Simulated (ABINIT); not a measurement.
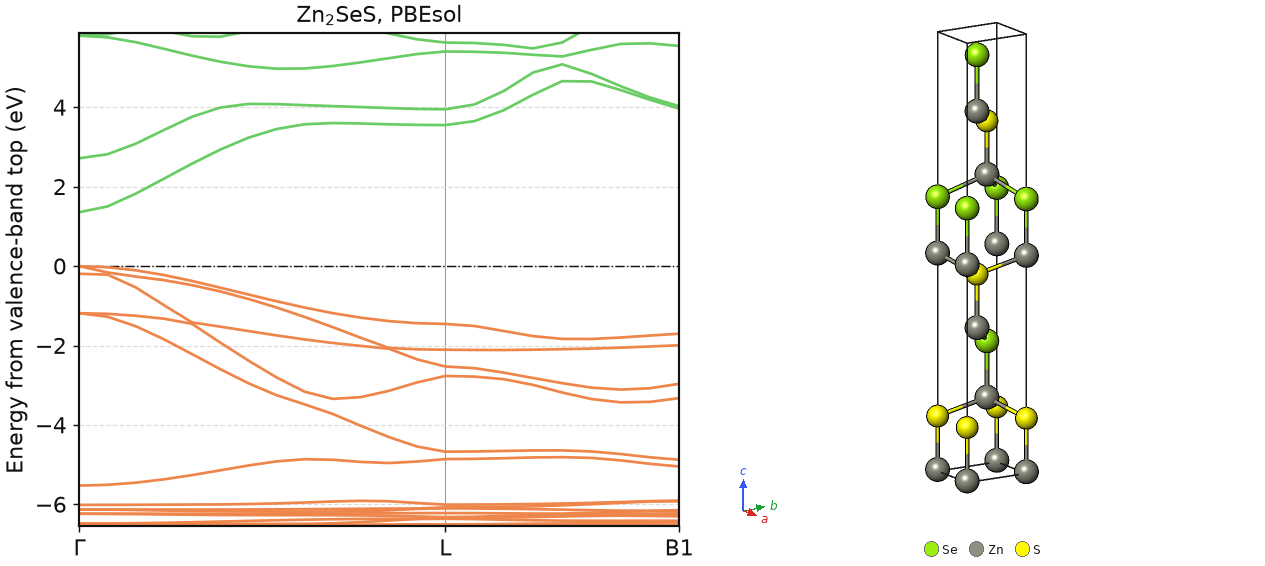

Describe the figure.

Band structure of Zn$_{2}$SeS, space group R3m, 4 atoms in the primitive cell (a = 3.907 Å, c = 19.151 Å (hexagonal axes)), beside the structure. Computed with ABINIT 10.8.3 (patched build): PBEsol, JTH PAW PBE v2.0, no spin polarisation, no spin-orbit coupling, 8×8×8 k mesh, 599 eV cutoff, Fermi-Dirac smearing of 0.05 eV. Energies are counted from the top of the valence band.

The bands leave a gap. The gap along this path is 1.36 eV and direct: both edges lie at Γ. Two bands meet at the valence-band top at Γ: it is doubly degenerate (spin aside). The next level lies only 0.19 eV lower. The top valence band spans 1.8 eV and the lowest conduction band 3.3 eV. The direct gaps are 5.01 eV at L, 1.36 eV at Γ and 5.67 eV at B1.

The PAW data sets were made with another functional. Spin-orbit coupling is left out, which matters for Se. LDA, GGA and most meta-GGA functionals understate gaps. The cell comes from a database of computed structures, and whether it is the stable form of this composition wasn't checked. In reduced coordinates of the cell that was run, L is (0.5, 0, 0) and B1 is (0.5, 0.187, −0.187).

Cost: the PBEsol band structure behind this (4 atoms in its input) needed 3.8 min (wall time) on 4 MPI ranks of Arm Neoverse V2. The command was `mpirun --bind-to none -np 4 abinit run.abi > log 2>&1`. The host was shared, so the time is rough.
